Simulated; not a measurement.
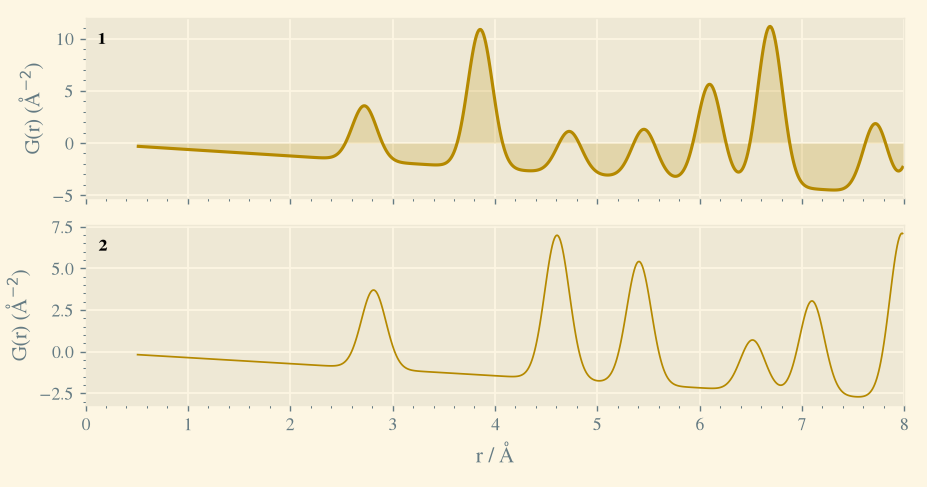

Computed X-ray G(r), with each pair weighted by the product of the atomic numbers (X-ray weights at Q = 0) and a uniform peak width σ = 0.12 Å. No termination ripples are included.

Candidate structures:

A. 
Space group F-43m (No. 216). a = 6.520 Å, b = 6.520 Å, c = 6.520 Å, α = 90.00°, β = 90.00°, γ = 90.00°
```json
{"atom": "In", "site": "4a", "symmetry": "-43m", "x": "0.0000", "y": "0.0000", "z": "0.0000"}
{"atom": "Sb", "site": "4c", "symmetry": "-43m", "x": "0.2500", "y": "0.7500", "z": "0.7500"}
```

B. 
```cif
data_structure
_symmetry_space_group_name_H-M 'Fm-3m'
_symmetry_Int_Tables_number 225
_cell_length_a 5.4591
_cell_length_b 5.4591
_cell_length_c 5.4591
_cell_angle_alpha 90.000
_cell_angle_beta 90.000
_cell_angle_gamma 90.000
_cell_volume 162.69
loop_
_atom_site_label
_atom_site_type_symbol
_atom_site_symmetry_multiplicity
_atom_site_Wyckoff_symbol
_atom_site_fract_x
_atom_site_fract_y
_atom_site_fract_z
_atom_site_occupancy
In1 In 4 a 0.00000 0.00000 0.00000 1
P1 P 4 b 0.50000 0.00000 0.00000 1
```

Origins: A, the geometry relaxed with DFT PBEsol, scalar-relativistic, plane waves, PAW; B, a calculation's input that goes back to an entry of the Crystallography Open Database (an earlier step may have relaxed or displaced it).

> Which PDF belongs to which candidate?

curve 1 is B (InP, first clear peaks at 2.72 Å (In–P) and 3.86 Å (In–In)); curve 2 is A (InSb, first clear peaks at 2.81 Å (In–Sb) and 4.61 Å (Sb–Sb, In–In)).

Wall times with 2 atoms in the input: PBEsol single point, 3.3 s; PBEsol elastic-constant run, 49 s. They ran on 4 threads (processor not recorded). The times give a sense of scale, and aren't a controlled comparison. The program was a development build.
